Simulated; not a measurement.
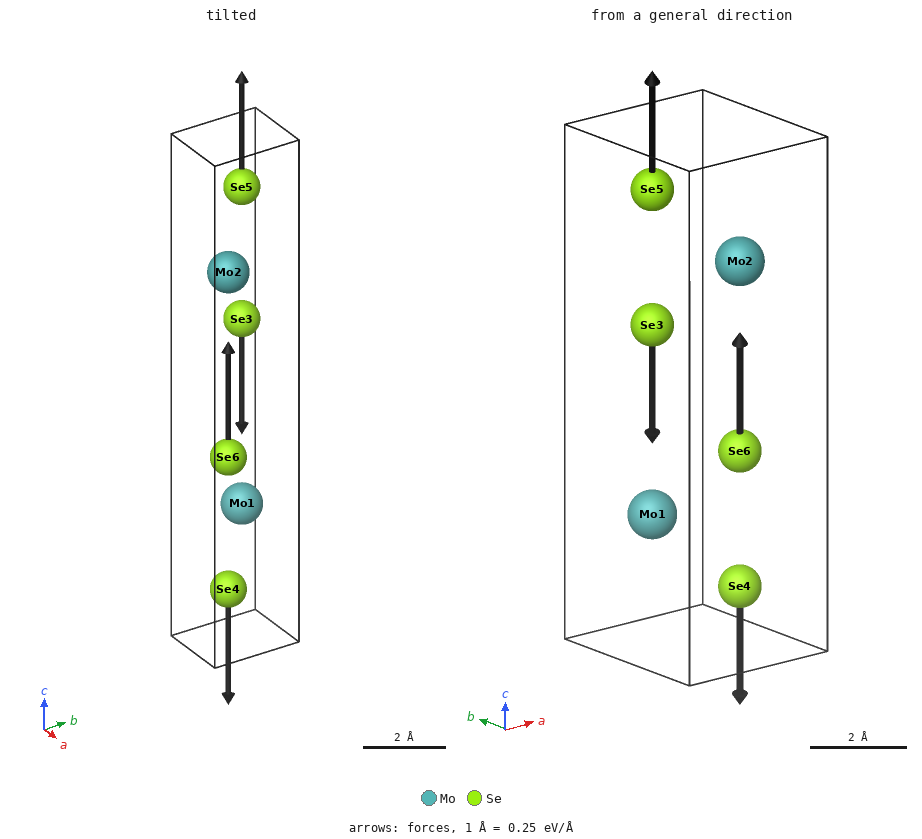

View slightly off an axis and from a general direction, drawn as a spheres-only model. The simulation cell is drawn as a box. The arrows are the computed forces on the atoms.

System: MoSe2. The calculation used DFT PBE+D3(BJ), scalar-relativistic, plane waves, PAW, with an energy cutoff of 420 eV, k-point mesh 12×12×2, Gaussian smearing of 0.05 eV, no spin polarisation.

**Is the structure at a minimum of the energy?**

No. The atoms still feel forces of up to about 0.63 eV/Å, far above a usual threshold of 0.01 to 0.03 eV/Å.

**Which atom feels the largest force?**

All Se atoms, about 0.63 eV/Å.

Its origin is a structure as deposited in the Crystallography Open Database. The cell was then strained or its atoms displaced on purpose. It was run through an electronic-structure code as a DFT input.

Time and hardware: the PBE+D3(BJ) single point behind this (6 atoms in its input) took 3.7 s of wall time on one thread of AMD EPYC 9R45 (Zen 5), with a peak memory of 0.51 GiB. The host was shared with other jobs. The program was a development build.
